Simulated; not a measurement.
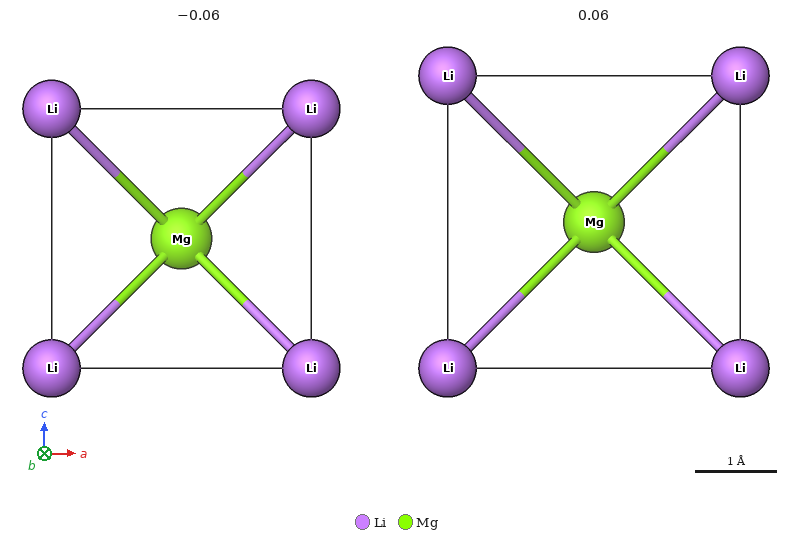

Solid LiMg (set up in P4/mmm), under equal strain along all axes (cell held, atoms fixed by symmetry), with energies (extrapolated to zero smearing) counted from the relaxed crystal, which is the row at zero. The picture shows the first and the last member. The picture is a ball-and-stick view of the cell of the calculation, seen along the b axis.

Computed with an electronic-structure code: DFT r2SCAN, scalar-relativistic, plane waves, PAW. Set-up: plane-wave cutoff 500 eV; k-point mesh 12 × 12 × 12; occupations gaussian; smearing width 0.1 eV; no spin polarisation.

| strain | energy (meV/atom) | a (Å) | c (Å) |
| --- | --- | --- | --- |
| −0.06 | 64.51 | 3.226 | 3.224 |
| −0.04 | ? | ? | ? |
| −0.02 | 6.39 | 3.363 | 3.361 |
| 0.0 | 0.00 | 3.432 | 3.430 |
| 0.02 | 5.76 | 3.501 | 3.498 |
| 0.04 | 21.81 | 3.569 | 3.567 |
| 0.06 | 46.56 | 3.638 | 3.635 |

Q: Estimate the missing row from the others, and compare with the calculation.

A: A parabola through three neighbouring rows (−0.06, −0.02, 0.0) gives, with Lagrange weights, (0.3333)(64.51) + (1.0000)(6.39) + (−0.3333)(0.00) = 27.89 meV/atom. The calculation gives 27.07 meV/atom (a = 3.295 Å, c = 3.292 Å). The estimate is 0.82 meV/atom too high. From the first member to the last: Li–Mg 2.793 → 3.150 Å.

The whole series:

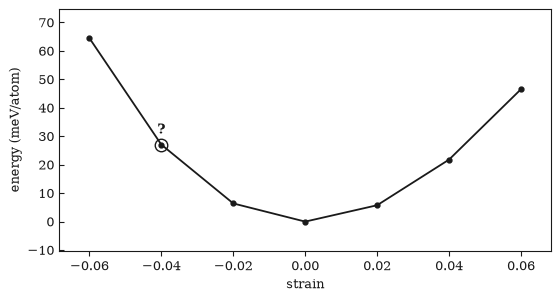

Timing: 7 of the runs behind this (r2SCAN single point; inputs of 2 atoms) needed 6.2 to 12 s of wall time each (median 11 s), on one thread (processor not recorded). The program was a development build.
